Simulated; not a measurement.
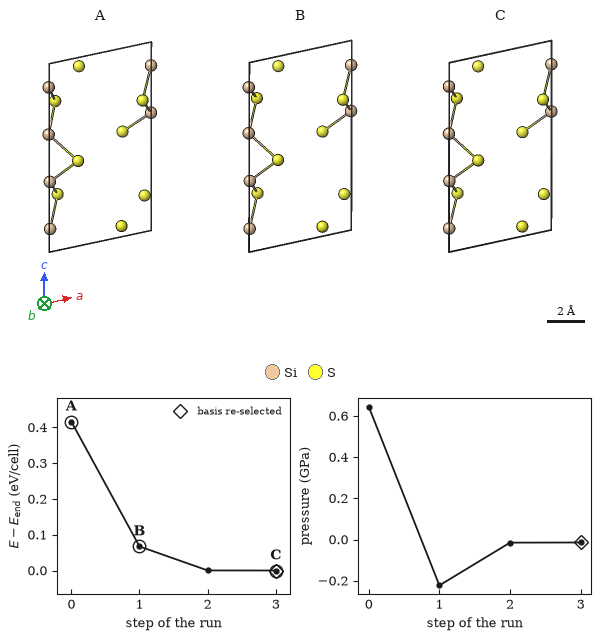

Frames of a relaxation of solid SiS₂ (set up in P1) (coarse preliminary run), marked on the history of the run. The picture is a ball-and-stick view of the cell of the calculation, seen along the b axis.

All numbers below come from DFT PBE, scalar-relativistic, plane waves, PAW. Settings: plane-wave cutoff 420 eV; k-point mesh 4 × 4 × 4; occupations gaussian; smearing width 0.1 eV; no spin polarisation; cell and atoms relaxed; force threshold 0.025 eV/Å; at most 60 steps.

Describe the path.

Answer. The largest move relative to the cell is that of an S atom, 0.13 Å along [3 −1 2]. Largest moves by element: S 0.13 Å, Si 0.09 Å. The drawn cell changes as follows: a 6.381 → 6.386 Å (+0.1 %), b 6.919 → 6.951 Å (+0.5 %), c 10.489 → 10.543 Å (+0.5 %), α 76.6° → 76.5°, β 73.3° → 73.1°; the volume changes by +1.0 %. Among the contacts that change: S–Si 2.022 → 2.149 Å, S–Si 2.239 → 2.150 Å, S–Si 2.081 → 2.150 Å, S–Si 2.211 → 2.149 Å. Bond angles that change, for instance: S–Si–S 119.0° → 115.3°, S–Si–S 102.5° → 98.8°, S–Si–S 111.4° → 115.0°. The space group stays P1 (No. 1). The energy falls by 0.416 eV per cell of the calculation in 2 accepted moves (3 points after the start). Largest force component: 1.7 eV/Å at the start, 0.02 eV/Å at the end. Pressure: 0.64 GPa at the start and −0.01 GPa at the end. At 1 point the geometry stayed and the basis and grid were re-selected for the new cell (energy shift of 0.2 meV per cell of the calculation at most each time). Energy changes below include the shifts from bases selected anew. From step 0 to 1: an S atom moves most (0.14 Å), volume +0.6 %, energy −0.349 eV per cell of the calculation. From step 1 to 3: a Si atom moves most (0.06 Å), volume +0.4 %, energy −67.2 meV per cell of the calculation.

Run time: a run of the PBE cell relaxation behind this (12 atoms in its input) needed 4.6 min on one thread of Arm Neoverse V1, with a peak memory of 0.76 GiB. The command was `dft run input.yaml --threads 1 --pin off --max-ram 2560MiB --backend cpu --events-out ev --progress --plain --runs-dir out`. The host was shared with other jobs. The program was a development build.
